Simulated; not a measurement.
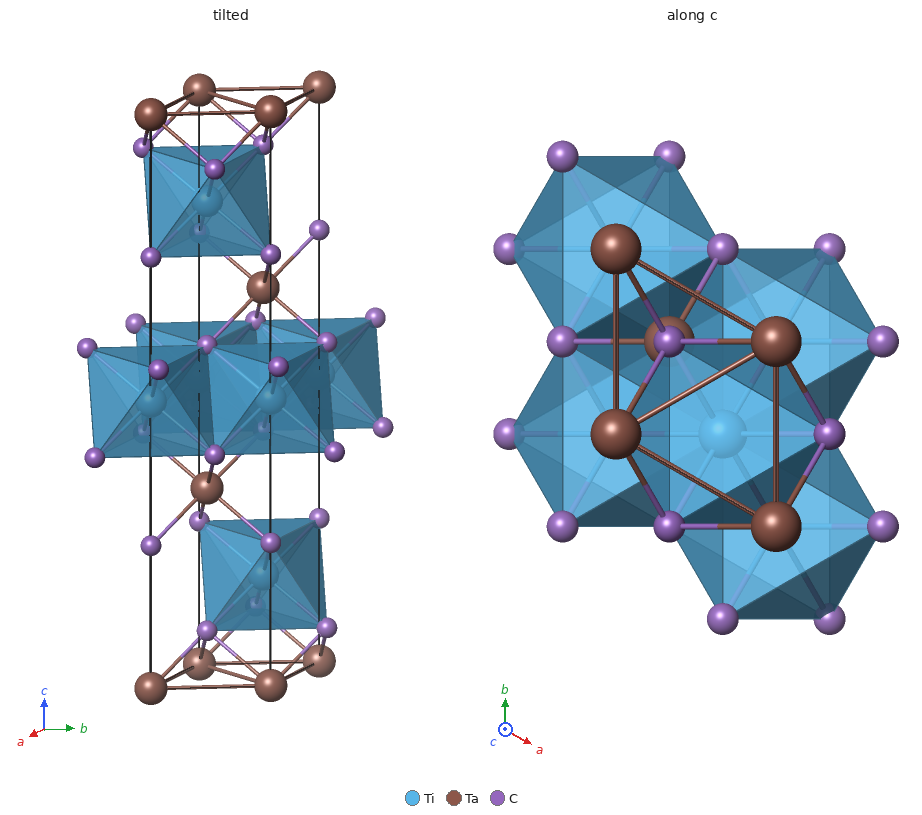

A polyhedral picture of a crystal structure, seen slightly off an axis and along the c axis. The conventional unit cell is outlined; an atom on or near a face, edge or corner is repeated at each equivalent position. Some atoms of the next cells are drawn as well. Cell: a = 3.12 Å, b = 3.12 Å, c = 15.24 Å, α = 90.00°, β = 90.00°, γ = 120.00°.

Provenance: a structure listed in the Materials Project. Earlier steps of the study may have refined or changed the cell and positions. An electronic-structure calculation with the program was run on it.

### Notes on the structure:

Formula: TaTiC₂. Space group: R-3m (No. 166). Lattice: rhombohedral (trigonal R). Counting shared atoms by their share gives 3 Ta, 3 Ti, 6 C, or 12 atoms.

Results below were computed with DFT PBE, scalar-relativistic, plane waves, PAW; the settings were 420 eV cutoff, k-points about 0.16 Å⁻¹ apart, Gaussian smearing of 0.1 eV, no spin polarisation.

### What is the band gap, if any?

A metal: bands cross the Fermi level.

### What does a Bader analysis give?

Ta +1.94 e; Ti +1.69 e; C -1.82 e.

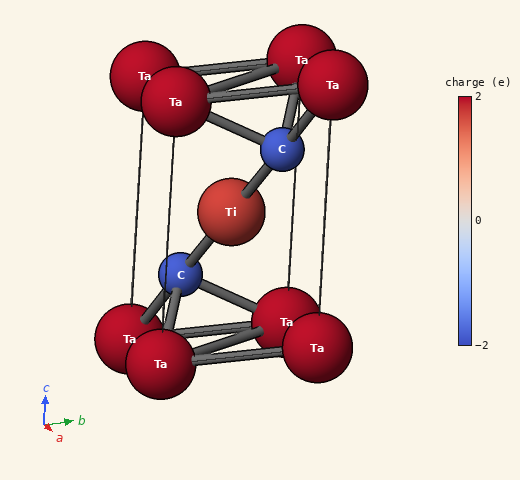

The atoms coloured by those charges. The run's cell of 4 atoms is drawn in a reduced setting, so axes and origin can differ from the first picture.

### Can this geometry be taken as optimised?

Yes. All forces vanish to within 0.01 eV/Å. The pressure is 0.0 GPa, close to zero.

Run time: the PBE single point behind this (4 atoms in its input) took 2.2 min of wall time on one thread of Intel Xeon Platinum 8175M (Skylake/Cascade Lake). Launch command: `dft run input.yaml --threads 1 --pin off --max-ram 2560MiB --backend cpu --events-out ev --progress --plain --runs-dir out`. The host was shared, so the time is rough. The program was a development build.
